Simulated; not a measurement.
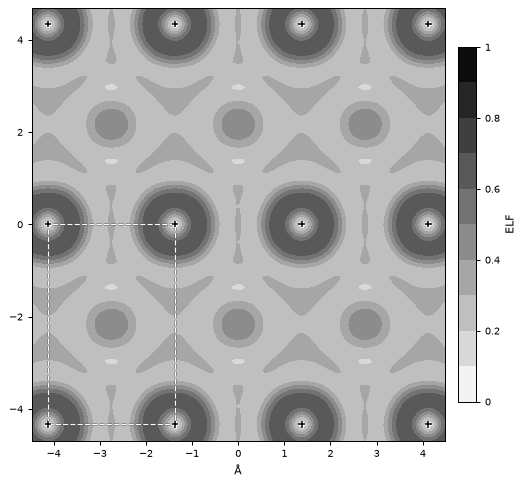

The electron localisation function on a plane through atoms (crosses mark nuclei in the plane).

Level of theory: DFT PBE, scalar-relativistic, plane waves, PAW.

Candidates:
A. LiC, a = 3.58 Å, b = 4.80 Å, c = 5.31 Å, α = 90.00°, β = 90.00°, γ = 90.00°. Space group Immm; changed on purpose from its base cell (volume × 0.97, shape and atoms relaxed).
B. AlAs, a = 5.73 Å, b = 5.73 Å, c = 5.73 Å, α = 90.00°, β = 90.00°, γ = 90.00°. Space group F-43m.
C. Ru, a = 2.75 Å, b = 2.75 Å, c = 4.34 Å, α = 90.00°, β = 90.00°, γ = 120.00°. Space group P6₃/mmc; changed on purpose from its base cell (volume × 1.03, shape and atoms relaxed); computed pressure about −9 GPa in this cell; computed without spin polarisation.

### Which candidate gave the map?

Candidate C: Ru on the (100) plane of the conventional cell, which holds Ru. Ru–Ru (2.75 Å): the ELF is about 0.30 at the midpoint.

Wall time of the runs: PBE cell relaxation (2 atoms), 7.2 s; PBE fixed-volume relaxation (2 runs, 2 to 4 atoms), 11 to 24 s each. They ran on one thread of Arm Neoverse V2 (where recorded). Each time covers all that its run computed. Some hosts were shared, so the times are rough. The program was a development build.
